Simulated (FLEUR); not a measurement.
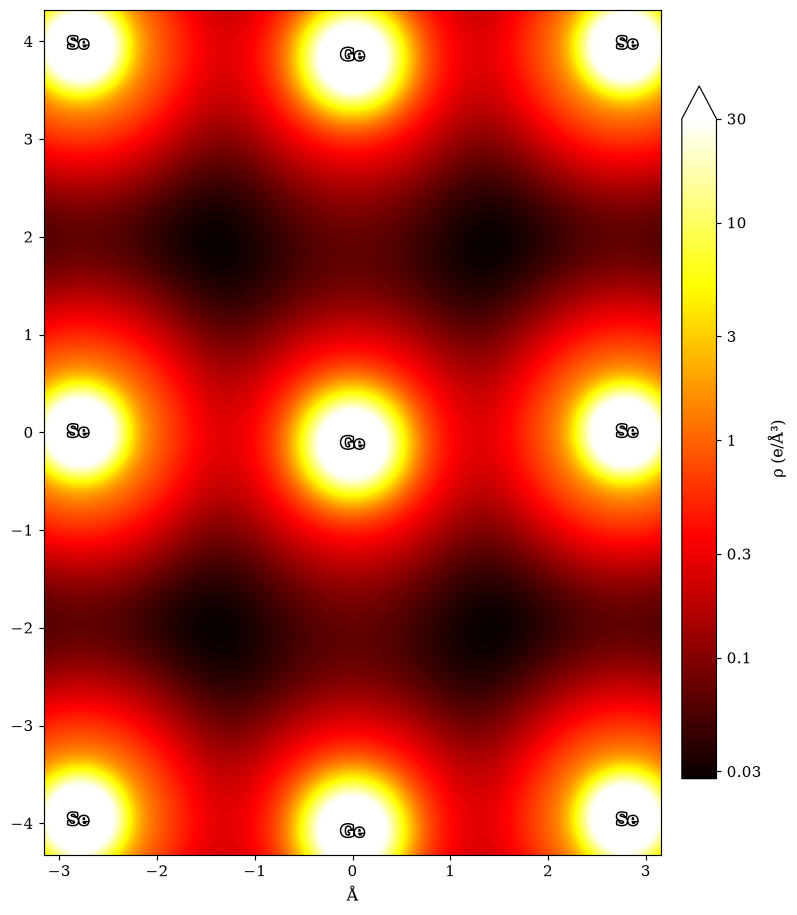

GeSe. Total electron density on the (100) plane of the conventional cell.

Space group Cm; a structure from a database of computed crystals, not necessarily the ambient phase; changed on purpose from its base cell (atoms moved at random by about 0.05 A).

Method: Kohn-Sham DFT of a periodic cell, PBE, all-electron (FLEUR).

```xyz
4
Lattice="5.6169 0.0000 0.0000 0.0000 0.0000 -5.6169 -2.8085 2.8085 0.0000" Properties=species:S:1:pos:R:3 pbc="T T T"
Se   -0.0158    0.0391   -2.8085
Se    2.7927    0.0391    0.0000
Ge    0.0476    2.7407   -2.8085
Ge    2.8561    2.7407   -0.0001
```

Read the bonding off the picture.

Atoms in the plane: Se and Ge. Ge–Se (2.81 Å): the density is about 0.28 e/Å³ at the midpoint. Between the atoms the lowest density in this plane is 0.03 e/Å³.

The PBE single point behind this (2 atoms in its input) took 13 min of wall time on one thread of Arm Neoverse V2. Launch command: `inpgen -f crystal.txt -profile fastHighL; fleur_MPI`. The host was shared, so the time is rough.
